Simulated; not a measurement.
System: Al₂O₃, space group P-6m2 (No. 187).

The given structure:
```
CELL_PARAMETERS angstrom
2.83811 0.00000 0.00000
-1.41905 2.45787 0.00000
0.00000 0.00000 9.33995
ATOMIC_POSITIONS crystal
Al 0.00000 0.00000 0.14696
Al 0.00000 0.00000 0.85304
O 0.33333 0.66667 0.21842
O 0.66667 0.33333 0.00000
O 0.33333 0.66667 0.78158
```

Calculation: one atom of a crystal moved along a line, all else fixed, by plane-wave density functional theory with PAW datasets, free energies less that of the undisturbed cell, pressure positive in compression; scalar-relativistic. Level: LDA, no spin polarisation.

```json
{"setting": "wave cutoff", "value": "420 eV"}
{"setting": "k mesh", "value": "12×12×4"}
{"setting": "occupations", "value": "Gaussian"}
{"setting": "smearing width", "value": "0.05 eV"}
{"setting": "k shift", "value": "(0, 0, 0) (mesh steps)"}
{"setting": "start", "value": "relaxed"}
{"setting": "moved atom", "value": "4"}
{"setting": "direction", "value": "(0, 1, 0) (Cartesian unit vector)"}
```

Predict the energy change, force along the direction (sum over moved atoms), pressure and gap on the k mesh against displacement. The displacement takes the values −0.4500, −0.3375, −0.2250, −0.1125, 0.0000, 0.1125, 0.2250, 0.3375, 0.3938, 0.4500 Å.

The energy rises on both sides of the starting structure, which is therefore the lowest of these points. The energy change is 0.4022 eV/cell at displacement −0.4500 Å and 0.3241 eV/cell at 0.4500 Å; the lowest computed point is at displacement 0.0000 Å (0.0000 eV/cell), and no other minimum shows. The force along the direction (sum over moved atoms) falls from 1.83 eV/Å at displacement −0.4500 Å to −1.45 eV/Å at 0.4500 Å, and changes sign near 0.00 Å. The pressure goes from 2.918 GPa at displacement −0.4500 Å to 5.426 GPa at 0.4500 Å, not monotonically, with a low of −0.030 GPa at 0.0000 Å.

```csv
displacement (Å),energy change (eV/cell),force along the direction (sum over moved atoms) (eV/Å),pressure (GPa),gap on the k mesh (eV)
-0.4500,0.4022,1.83,2.918,4.824
-0.3375,0.2230,1.36,1.784,4.992
-0.2250,0.0971,0.88,0.852,5.103
-0.1125,0.0236,0.43,0.211,5.160
0.0000,0.0000,0.00,-0.030,5.184
0.1125,0.0219,-0.38,0.254,5.168
0.2250,0.0843,-0.72,1.185,5.122
0.3375,0.1841,-1.06,2.878,5.045
0.3938,0.2486,-1.24,4.041,4.995
0.4500,0.3241,-1.45,5.426,4.949
```

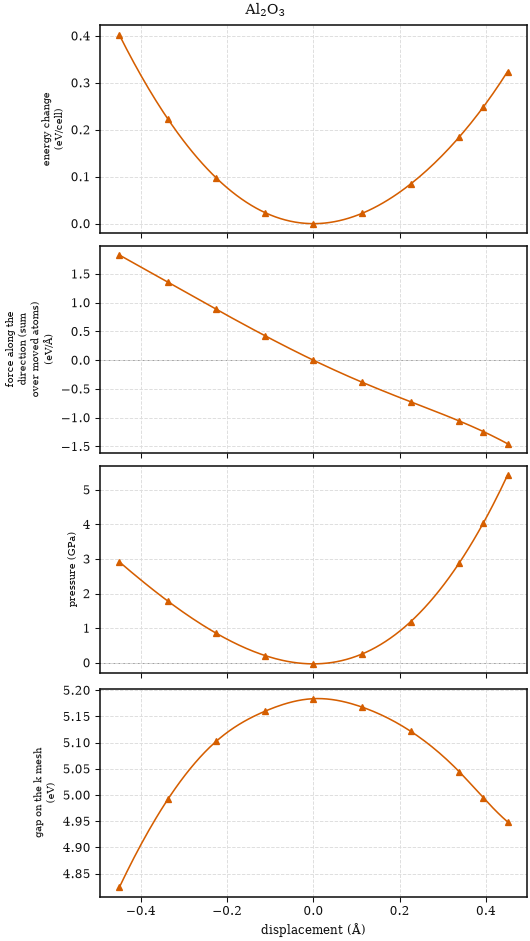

Cost: 10 of the runs behind this (LDA single point; inputs of 5 atoms) took 8.2 to 17 s of wall time each (median 13 s), on one thread of Intel Xeon Platinum 8259CL (Skylake/Cascade Lake). Launch command: `dft run input.yaml --threads 1 --pin off --max-ram 2560MiB --backend cpu --events-out ev --progress --plain --runs-dir out`. The hosts were shared, and the program was a development build.
